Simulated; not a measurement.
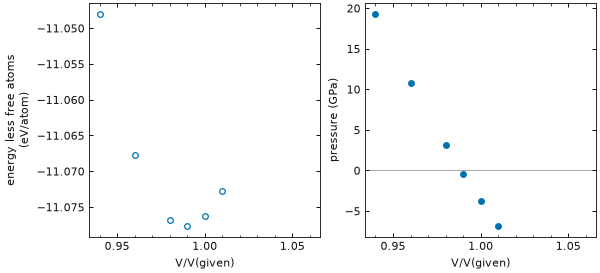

The plot gives the computed energy less free atoms and pressure against V/V(given) for NbN, space group P6_3/mmc (No. 194).

Structure:
```
Nb N
1.0
     2.96700    0.00000    0.00000
    -1.48350    2.56950    0.00000
     0.00000    0.00000    5.53800
Nb N
2 2
Direct
  0.33333 0.66667 0.25000
  0.66667 0.33333 0.75000
  0.00000 0.00000 0.00000
  0.00000 0.00000 0.50000
```

Calculation: periodic Kohn-Sham DFT of a crystal at fixed atoms, scaled to the stated factor times the given cell; pressure positive in compression, energy less spherical unpolarised free atoms. Level: PBEsol.

- method: all-electron LAPW
- relativity: scalar
- k mesh: 14×14×7
- occupations: Fermi–Dirac
- smearing width: 0.05 eV
- basis error target: 0.5 (meV/atom)
- nucleus: Gaussian

V(given) is 10.56 Å³/atom.

The points at V/V(given) 1.02, 1.04 and 1.06 are left out of the plot. What values does the calculation give there?

```
V/V(given)  energy less free atoms (eV/atom)  pressure (GPa)
      1.02                          -11.0673            -9.9
      1.04                          -11.0506           -15.4
      1.06                          -11.0269           -20.4
```

Caveats: the atomic fractions, and in a volume scan the shape, are frozen while scaling, which makes layered, chain and framework solids too stiff.

Time and hardware: 9 timed runs behind this (inputs of 4 atoms) took 25 to 35 s of wall time each (median 28 s), on one thread of AMD EPYC 9R45 (Zen 5). Launch command: `dft run input.yaml --threads 1 --pin off --max-ram 6144MiB --backend cpu --events-out ev --progress --plain --runs-dir out`. The hosts were shared, so the times are rough. The program was a development build.
